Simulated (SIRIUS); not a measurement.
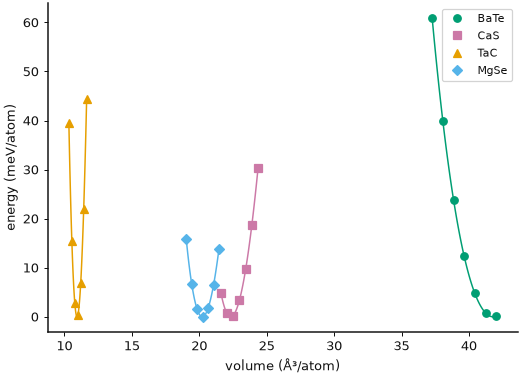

Plotted: energy against volume, with one curve for each compound, for BaTe, CaS, MgSe and TaC (all in space group Fm-3m (No. 225)).

Method: all-electron LAPW DFT, no spin polarisation; energies at scaled volumes of the given cell, shape and fractions fixed, counted from the fit's minimum, third-order Birch-Murnaghan fit (SIRIUS 7.12.0). Level: PBEsol.

occupations Fermi–Dirac; smearing width 0.05 eV; potentials all electron FP LAPW.

Settings that differ: BaTe: k mesh 7×7×7; CaS: k mesh 8×8×8; TaC: k mesh 10×10×10; MgSe: k mesh 8×8×8.

Order the curves by fitted equilibrium volume, smallest first.

Answer. TaC 10.933, MgSe 20.227, CaS 22.334, BaTe 41.808 Å³/atom.

Time and hardware: 4 timed runs behind this (PBEsol equation of state; inputs of 2 atoms) took 4.4 to 12 min of wall time each, on one thread of various Arm Neoverse and Intel Xeon processors. The hosts were shared with other jobs.
